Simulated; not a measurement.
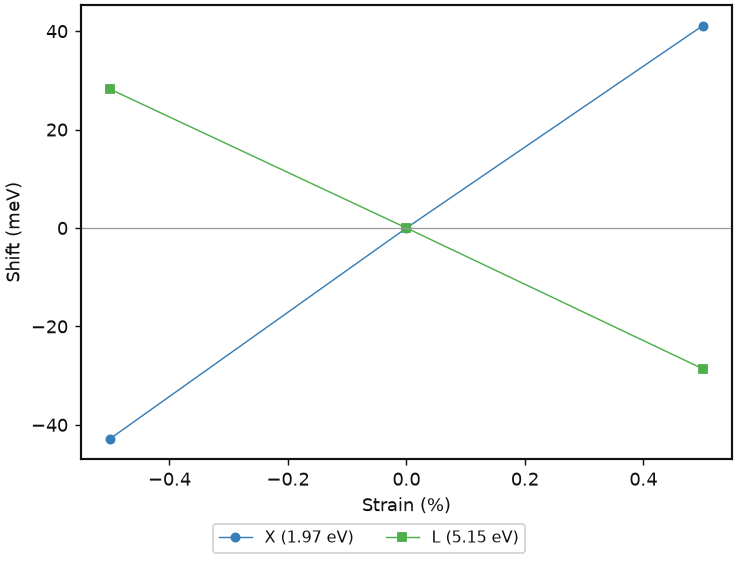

Shifts of the lowest conduction level at the points named, against the centre of the valence top at Γ (unstrained energies in the legend). The lowest empty level at Γ is degenerate or close to the next one, and isn't followed.

System: rocksalt CaS, space group Fm-3m, 2 atoms in the primitive cell, in a cell relaxed beforehand; cubic a = 5.564 Å. Here all lengths are changed by ±0.5 %, and the atoms are carried along without relaxing. LDA, built-in PAW set, no spin polarisation, no spin-orbit coupling, 6×6×6 k mesh, 420 eV cutoff, fixed occupations.

How fast does each conduction level move?

Answer. For each 1 % of strain: +84 meV at X and −57 meV at L. Over dlnV = 3 % that gives deformation potentials of +2.8 eV at X and −1.9 eV at L, against the valence top.

The PAW data sets were made with another functional. LDA, GGA and most meta-GGA functionals understate gaps.

Run times: 3 timed runs behind this (inputs of 2 atoms) needed 1.2 to 1.3 s of wall time each, on one thread of Arm Neoverse V1. The hosts were shared, and the program was a development build.
